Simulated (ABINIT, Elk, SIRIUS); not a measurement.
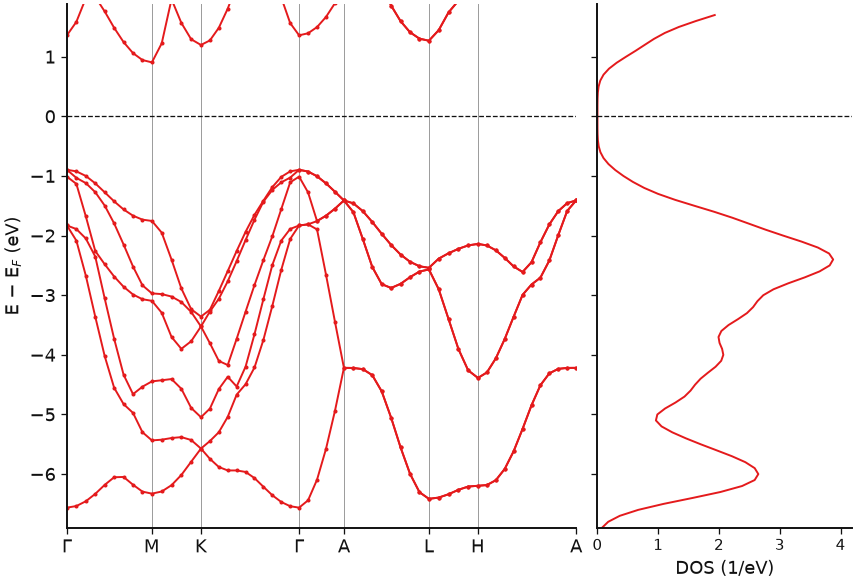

Band structure and density of states. Energies are counted from the Fermi level. The path runs straight from each named point to the next. The DOS curve is built from the levels of the k mesh with Gaussians 0.55 eV wide, which also blur the band edges; ripples of that width can come from the mesh.

Which of these calculations gave it?
A. wurtzite AlP, space group P6_3mc, 4 atoms in the cell (a = 3.863 Å, c = 6.341 Å (hexagonal axes)); LDA
B. RhAg, space group P-6m2 (No. 187), 2 atoms in the cell (a = 2.778 Å, c = 4.809 Å (hexagonal axes)); PBE
C. rocksalt CaO, space group Fm-3m, 2 atoms in the primitive cell (cubic a = 4.807 Å); WC

Answer. A. The bands leave a gap. The gap along this path is 1.80 eV and indirect, from the valence-band top at Γ to the conduction-band bottom at M; the smallest direct gap is 2.26 eV, at Γ. Two bands meet at the valence-band top at Γ: it is doubly degenerate (spin aside). The next level lies only 0.11 eV lower. The direct gaps are 2.26 eV at Γ, 4.56 eV at K and 3.81 eV at L. A hexagonal (primitive) lattice: the path Γ–M–K–Γ–A–L–H–A runs through the special points of its Brillouin zone.

Computed with ABINIT: LDA, JTH PAW LDA v2.0, no spin polarisation, no spin-orbit coupling, 8×8×4 k mesh, 544 eV cutoff, Fermi-Dirac smearing of 0.05 eV.

LDA, GGA and most meta-GGA functionals understate gaps. The usual form of AlP is zincblende.

Wall times: LDA band structure in ABINIT (4 atoms), 62 s on one thread of Intel Xeon Platinum 8259CL (Skylake/Cascade Lake). The hosts were shared with other jobs, which can slow a run.
